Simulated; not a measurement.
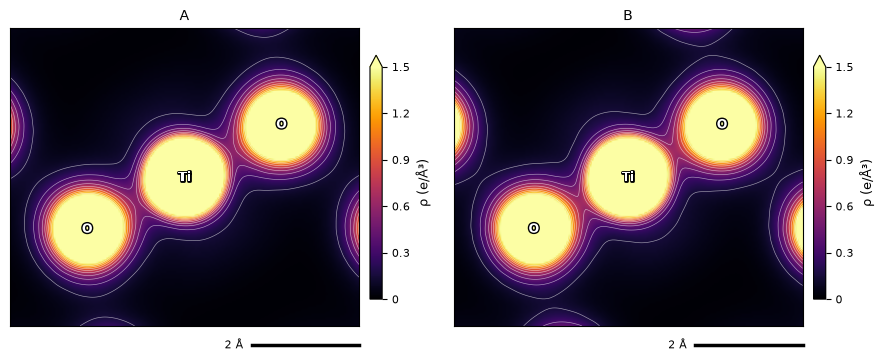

TiO$_{2}$. The valence charge density (pseudo) of two cells that differ in size and shape, on the (001) plane of each (indices in the axes of the calculation cell), at one length scale and on one colour scale: A has 12.8 Å³ an atom and B 11.7.

Theory: DFT PBE, scalar-relativistic, plane waves, PAW.

The larger cell:

```xyz
6
Lattice="-1.9416 1.9416 5.1054 1.9416 -1.9416 5.1054 1.9416 1.9416 -5.1054" Properties=species:S:1:pos:R:3 pbc="T T T"
Ti    0.0000    0.0000    0.0000
Ti    0.0000    1.9416    2.5527
O     0.0000    0.0000    2.0520
O     0.0000    1.9416    4.6047
O     0.0000    1.9416    0.5007
O     0.0000    0.0000    8.1588
```

The smaller cell: a = 5.543 Å, b = 5.543 Å, c = 5.543 Å, α = 139.92°, β = 139.92°, γ = 57.98°.

Q: What changes from the larger cell to the smaller?

A: From the larger cell to the smaller, one Ti–O contact goes from 2.05 to 2.00 Å, and the density at its midpoint from 0.57 to 0.64 e/Å³; the pressure goes from −14 to 0.0 GPa; the Kohn–Sham gap goes from 2.1 eV to 2.1 eV.

Wall time of the runs with 6 atoms in the input: PBE single point, 31 s on 2 threads of Intel Xeon 6975P-C (Granite Rapids); PBE fixed-volume relaxation, 65 s on 2 threads of AMD EPYC 7R43 (Zen 3). The times give a sense of scale, and aren't a controlled comparison. The hosts were shared, so the times are rough. The program was a development build.
